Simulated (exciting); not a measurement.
System: rocksalt NbC, space group Fm-3m (No. 225), 2 atoms in the primitive cell.

```xyz
2
Lattice="0.0000 2.2346 2.2346 2.2346 0.0000 2.2346 2.2346 2.2346 0.0000" Properties=species:S:1:pos:R:3 pbc="T T T"
Nb    0.0000    0.0000    0.0000
C     2.2346    2.2346    2.2346
```

Computed with exciting sodium: PBE, all-electron LAPW+lo, shipped species files, valence relativity iora*, spin-orbit coupling, no magnetisation, 7×7×7 k mesh, Fermi-Dirac smearing of 0.05 eV.

Predict the main features of the band structure. The path is Γ–X–W–K–Γ–L–U–W–L–K|U–X.

A metal: 6 spinor bands cross the Fermi level along this path (the two partners of a degenerate pair count as two). Bands cross the Fermi level on Γ–X, X–W, W–K, K–Γ, Γ–L, L–U, U–W and L–K, and not on W–L and U–X. At U the nearest levels lie 0.40 eV below and 2.37 eV above the Fermi level.

The k mesh is thin for a metal, so its Fermi level is uncertain by some hundredths of an eV. Bands are joined in order of energy, so crossings between the computed points show as kinks or gaps.

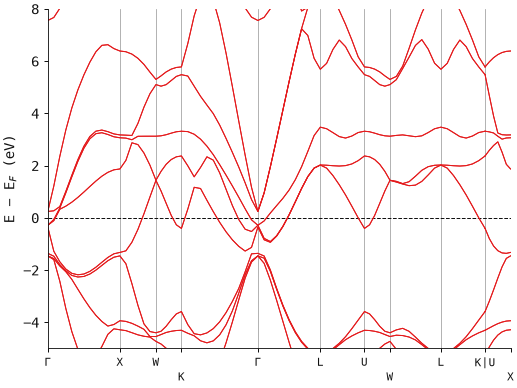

Band structure. Energies are counted from the Fermi level.

Run time: the PBE band structure with spin-orbit coupling behind this (2 atoms in its input) needed 3.3 min of wall time on one thread of Arm Neoverse V2. The command was `OMP_NUM_THREADS=1 exciting_smp`. The host was shared, so the time is rough.
